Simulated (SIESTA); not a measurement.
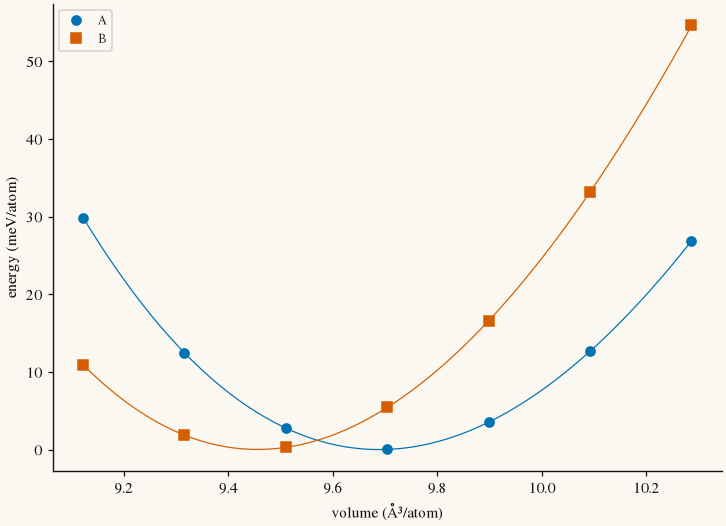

The figure compares two calculations of the energy against volume, each curve from its own zero. The first is for TiO₂, space group P2_1/c (No. 14).

The cell holds 12 atoms.

Method: DFT in numerical atomic orbitals with pseudopotentials, no spin polarisation; energies at scaled volumes of the given cell, shape and fractions fixed, counted from the fit's minimum, third-order Birch-Murnaghan fit (SIESTA 5.4.2). Level: LDA.

- k mesh: 4×4×4
- occupations: Fermi–Dirac
- smearing width: 0.05 eV
- potentials: PseudoDojo 0.4 standard, converted to PSML, two zetas on semicore shells
- program settings: basis DZP, mesh cutoff 800 Ry

In the second, the level changes from LDA to PBEsol.

**Which of A and B is the second calculation, and what did the change do?**

A. The equilibrium volume rises from 9.46 to 9.69 Å³/atom (+2.4 %) and the bulk modulus falls from 278 to 260 GPa (−6.5 %).

For both, limits of the calculation: mulliken charges of long orbitals; the atomic fractions, and in a volume scan the shape, are frozen while scaling, which makes layered, chain and framework solids too stiff.

V0 and the bulk modulus come from third-order Birch–Murnaghan fits.

Wall time of the runs with 12 atoms in the input: LDA single point (7 runs), 3.4 to 3.8 min each; PBEsol single point (7 runs), 3.5 to 3.9 min each; LDA equation of state, 25 min; PBEsol equation of state, 26 min. They ran on one thread of Arm Neoverse V2. Each time covers all that its run computed. The hosts were shared, so the times are rough.
